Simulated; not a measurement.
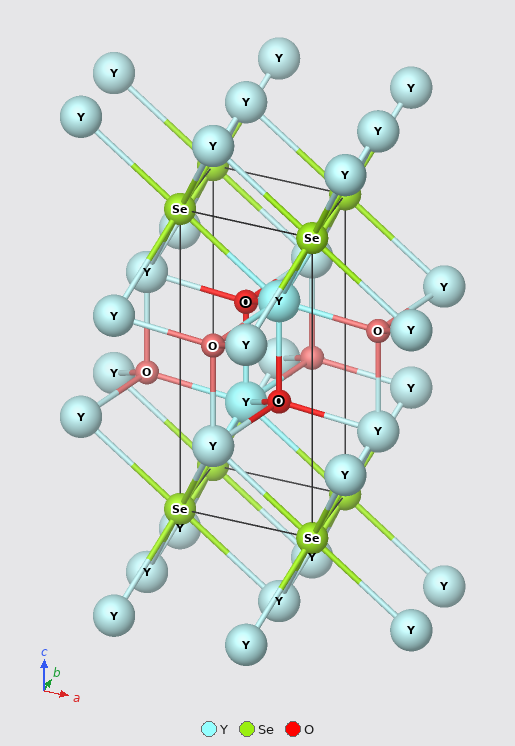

An orthographic ball-and-stick view of the structure, slightly off an axis. The lines enclose the conventional unit cell; boundary atoms appear with their images. The bonded neighbours beyond the faces are included, in fainter colours.

A stick is drawn for O–Y up to 2.87 Å, Se–Y up to 3.74 Å (cut-off distances).

Q: What is the formula unit?

A: Y$_{2}$SeO$_{2}$. The cell holds 2 Y, 1 Se, 2 O, counting shared atoms by their share.

Q: Which space group does it belong to?

A: P-3m1 (No. 164), with Y on 2d, Se on 1a and O on 2d.

Q: What is Y bonded to?

A: Each Y has four O and three Se.

Q: What is O bonded to?

A: Four Y in a distorted tetrahedral arrangement.

Q: Does the bonding give isolated units, chains, sheets or a framework?

A: The bonds build a three-dimensional framework.

Starting structure: a structure listed in the Materials Project. Earlier steps of the study may have refined or changed the cell and positions. It was run through an electronic-structure code as a DFT input.

The LDA single point behind this (5 atoms in its input) needed 2.6 s (wall time) on one thread (processor not recorded). The command was `dft run input.yaml --threads 1 --pin off --max-ram 1331MiB --backend cpu --events-out ev --progress --plain --runs-dir out`. The program was a development build.
